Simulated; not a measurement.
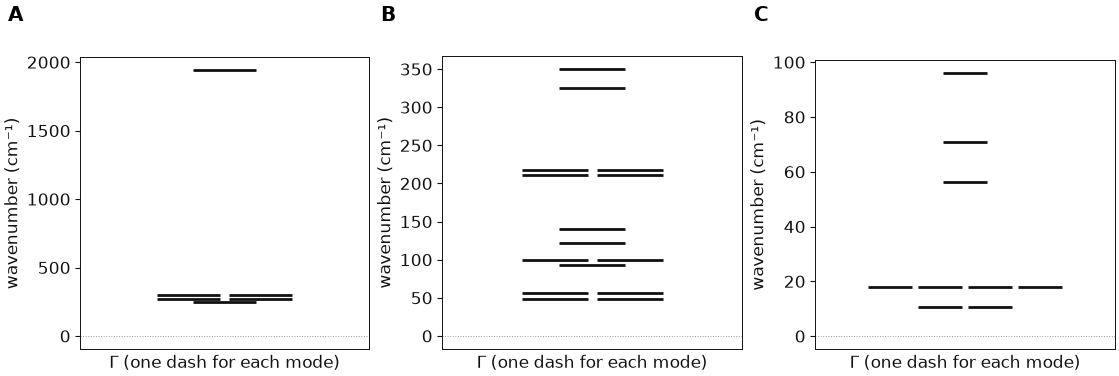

Each panel shows the zone-centre optical phonon frequencies (the three acoustic modes are left out) for one of these solids: CaC₂, R-3m (No. 166), 15.6 Å³/atom; CdHg, P6_3/mmc (No. 194), 20.9 Å³/atom; SrSnP, P4/nmm (No. 129), 26.8 Å³/atom.

Computed with an electronic-structure code: harmonic phonon frequencies at the zone centre with atoms at rest in the given cell, without the long-range term of polar modes, the three translations left out, imaginary frequencies are negative; plane waves with PAW datasets, Γ-centred k mesh. Level: LDA, no spin polarisation.

Which panel belongs to which solid?

A is CaC₂ (modes from 249.0 to 1939.7 cm⁻¹); B is SrSnP (modes from 49.1 to 349.9 cm⁻¹); C is CdHg (modes from 10.5 to 96.0 cm⁻¹).

For CaC₂, limits of the calculation: odd k mesh can miss points on the zone edge.

For CdHg, limits of the calculation: metal sensitive to the k mesh.

For SrSnP, limits of the calculation: metal sensitive to the k mesh.

Cost: 3 timed runs behind this (LDA phonon) needed 46 s to 10 min of wall time each, on 1 to 2 threads of Intel Xeon at 2.5 GHz (Skylake/Cascade Lake), where recorded. Some hosts were shared, so the times are rough. The program was a development build.
